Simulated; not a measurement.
SiO₂: several calculations on one system

### Relaxation

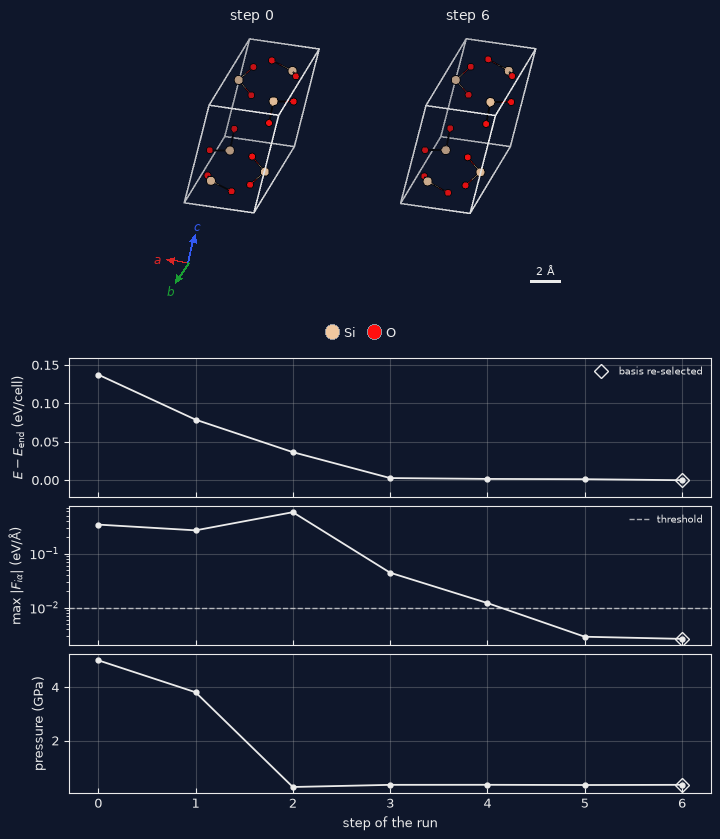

First and last geometry of a relaxation of solid SiO2 (set up in R-3), with the history of the run. The picture is a ball-and-stick view of the cell of the calculation, seen from a free direction.

Case: volume × 0.94, shape and atoms relaxed.

Theory: DFT LDA, scalar-relativistic, plane waves, PAW.

The input:
```yaml
crystal:
  lattice:
    - [6.1337245667, 3.5413075297, 2.2997269457]
    - [-6.1337245667, 3.5413075297, 2.2997269457]
    - [0.0, -7.0826150594, 2.2997269457]
  atoms:
    - { symbol: Si, position: [0.2104132401, 0.7283184651, 0.9374016119] }
    - { symbol: Si, position: [0.7283184651, 0.9374016119, 0.2104132401] }
    - { symbol: Si, position: [0.7895867599, 0.2716815349, 0.0625983881] }
    - { symbol: Si, position: [0.2716815349, 0.0625983881, 0.7895867599] }
    - { symbol: Si, position: [0.9374016119, 0.2104132401, 0.7283184651] }
    - { symbol: Si, position: [0.0625983881, 0.7895867599, 0.2716815349] }
    - { symbol: O, position: [0.5411315467, 0.2284760691, 0.9821681833] }
    - { symbol: O, position: [0.8416582341, 0.1593786811, 0.2038778954] }
    - { symbol: O, position: [0.0178318167, 0.4588684533, 0.7715239309] }
    - { symbol: O, position: [0.4588684533, 0.7715239309, 0.0178318167] }
    - { symbol: O, position: [0.7961221046, 0.1583417659, 0.8406213189] }
    - { symbol: O, position: [0.8406213189, 0.7961221046, 0.1583417659] }
    - { symbol: O, position: [0.1593786811, 0.2038778954, 0.8416582341] }
    - { symbol: O, position: [0.1583417659, 0.8406213189, 0.7961221046] }
    - { symbol: O, position: [0.2038778954, 0.8416582341, 0.1593786811] }
    - { symbol: O, position: [0.7715239309, 0.0178318167, 0.4588684533] }
    - { symbol: O, position: [0.2284760691, 0.9821681833, 0.5411315467] }
    - { symbol: O, position: [0.9821681833, 0.5411315467, 0.2284760691] }
basis:
  ecutwfc: 420
kpoints:
  mp_grid: { grid: [6, 6, 6] }
hamiltonian:
  xc: lda
scf:
  occupations: { method: gaussian, width: 0.02 }
output:
  forces: true
  stress: true
  eigenvalues: true
relax:
  adjacent_minimum: "off"
  f_tol: 0.01
  max_steps: 30
  cell: { stress_tol: 0.1, fix: [volume] }
```

Run as
```bash
dft run input.yaml --threads 4 --pin off --max-ram 10240MiB --backend cpu --events-out ev --progress --plain --runs-dir out
```

### Did the run converge, and what did it change?

It converged. The energy falls by 0.137 eV per cell of the calculation in 5 accepted moves (6 points after the start). The largest force component goes from 0.34 to 0.0027 eV/Å. Pressure: 5.00 GPa at the start and 0.35 GPa at the end. At 1 point the geometry stayed and the basis and grid were re-selected for the new cell (energy shift of 1.3 meV per cell of the calculation at most each time). The largest moves relative to the cell, 0.084 Å, are those of O7, O9, O10, O16, O17 and O18. O16 goes roughly along [−1 −2 −1]. Largest moves by element: O 0.084 Å, Si 0.044 Å. The drawn cell changes at constant volume: a = b = c 7.447 → 7.474 Å (+0.4 %), α 110.9° → 111.2°, β 110.9° → 111.2°, γ 110.9° → 111.2°. Some distances before and after: Si1–O10 1.591 → 1.609 Å, Si1–O9 1.588 → 1.605 Å. Bond angles that change, for instance: Si1–O15–Si6 143.3° → 140.9°, Si4–O17–Si6 147.0° → 144.7°. The space group stays R-3 (No. 148).

### Relaxation

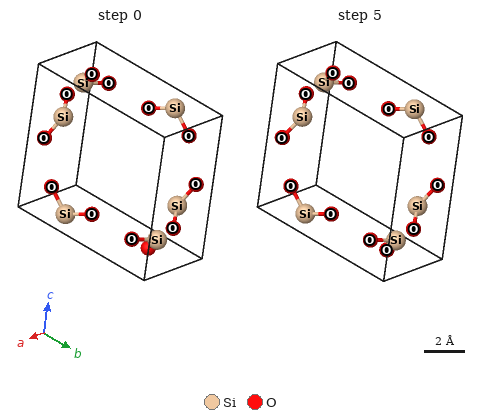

The structure of a crystal of SiO₂ (set up in R-3) before (left) and after (right) a relaxation, at one scale.

A ball-and-stick model of the cell of the calculation, seen slightly off an axis.

Case: volume × 0.97, shape and atoms relaxed.

The calculation used DFT LDA, scalar-relativistic, plane waves, PAW. (plane-wave cutoff 420 eV; k-point mesh 6 × 6 × 6; occupations gaussian; smearing width 0.02 eV; no spin polarisation; cell relaxed at fixed volume; force threshold 0.01 eV/Å; at most 30 steps)

Summarise the run.

The largest moves relative to the cell, 0.096 Å, are those of O atoms. By element the largest moves are O 0.096 Å, Si 0.051 Å. The drawn cell changes at constant volume: a = b = c 7.502 → 7.525 Å (+0.3 %), α 110.7° → 110.9°, β 110.7° → 110.9°, γ 110.7° → 110.9°. Near-neighbour distances that change, for instance: O–Si 1.588 → 1.604 Å. Among the angles between lasting bonds that change: Si–O–Si 150.1° → 147.0°. The space group stays R-3 (No. 148). After 4 accepted moves (5 points after the start) the energy has fallen by 0.128 eV per cell of the calculation. The largest force component goes from 0.32 to 0.0078 eV/Å. The pressure goes from 4.53 to 0.15 GPa. The SCF was repeated once at an unchanged geometry on a basis and grid sized afresh for the cell, which shifted the energy by 1.0 meV per cell of the calculation at most. Cost: 46 s on 4 threads of Intel(R) Xeon(R) 6975P-C (Granite Rapids), with other jobs on the host, peak memory 1.2 GiB.

### A change

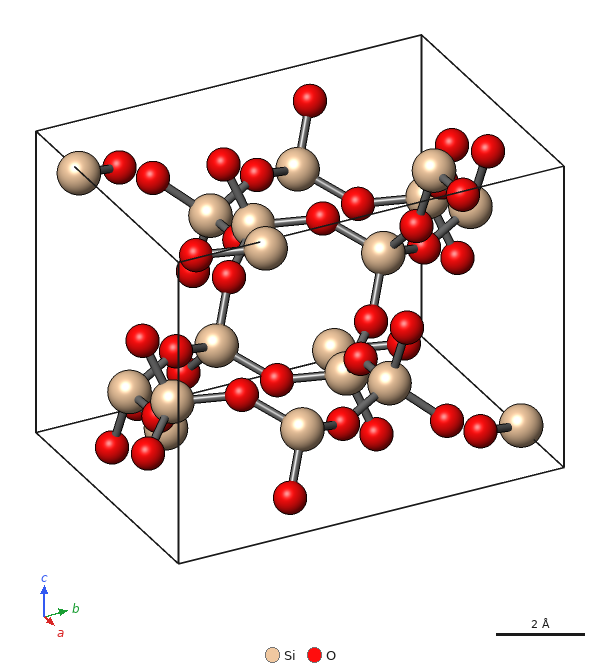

Reference structure: solid SiO₂ (set up in R-3). The picture is a ball-and-stick view of the conventional cell (3 times the calculation's cell), seen slightly off an axis. Lengths and directions refer to the drawn axes.

Computed with DFT LDA, scalar-relativistic, plane waves, PAW. (plane-wave cutoff 420 eV; k-point mesh 6 × 6 × 6; occupations gaussian; smearing width 0.02 eV; no spin polarisation)

The variant: The volume is changed by −6.0 %. The cell's shape and the atoms are relaxed at that volume.

Input

The input is the one shown above.

What does the calculation give for the changed structure?

Answer. The energy changes by less than 1 meV per atom. Pressure: 0.0 GPa before, 0.3 GPa after. Cell: a = b 12.470 → 12.330 Å (−1.1 %), c 7.103 → 6.829 Å (−3.9 %). Volume −6.0 %. The largest moves relative to the cell, 0.18 Å, are those of O7, O9, O10, O16, O17 and O18. O16 goes roughly along [0 −1 −2]. By element the largest moves are O 0.18 Å, Si 0.09 Å. Near-neighbour distances before and after: O–Si 1.606 → 1.605 to 1.611 Å. The space group stays R-3 (No. 148).

Drawn alike, the variant:

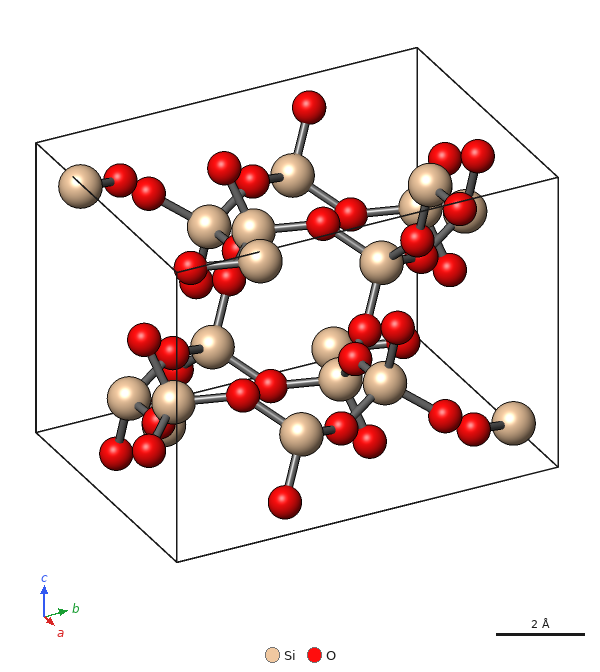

### A change

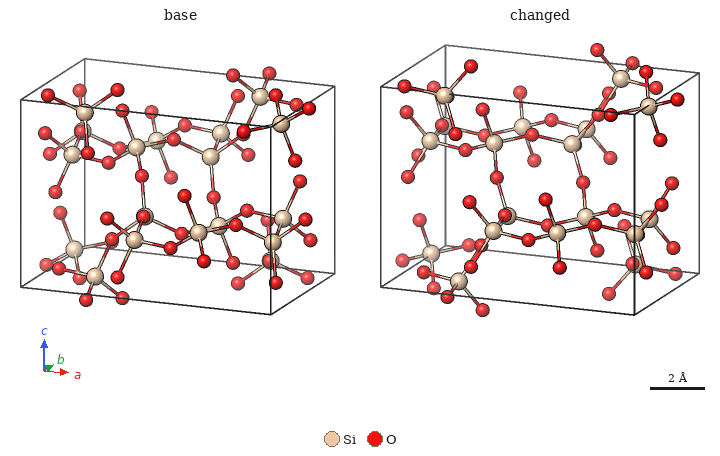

Left: a crystal of SiO2 (set up in R-3). Right: the same structure after one change, at the same scale. Style: ball-and-stick. Shown: the conventional cell (3 times the calculation's cell), slightly off an axis. Lengths and directions refer to the drawn axes.

Theory: DFT LDA, scalar-relativistic, plane waves, PAW. (plane-wave cutoff 420 eV; k-point mesh 6 × 6 × 6; occupations gaussian; smearing width 0.02 eV; no spin polarisation)

What was changed?

Answer. The volume is changed by +10.0 %. The cell's shape and the atoms are relaxed at that volume.

And its effect?

Answer. Energy change: +2.7 meV per atom. The pressure goes from 0.0 to −0.5 GPa. Cell: a = b 12.470 → 12.647 Å (+1.4 %), c 7.103 → 7.596 Å (+6.9 %). Volume +10.0 %. The largest moves relative to the cell, 0.49 Å, are those of O atoms. Largest moves by element: O 0.49 Å, Si 0.24 Å. Some distances before and after: O–Si 1.606 → 1.602 Å. The space group stays R-3 (No. 148).
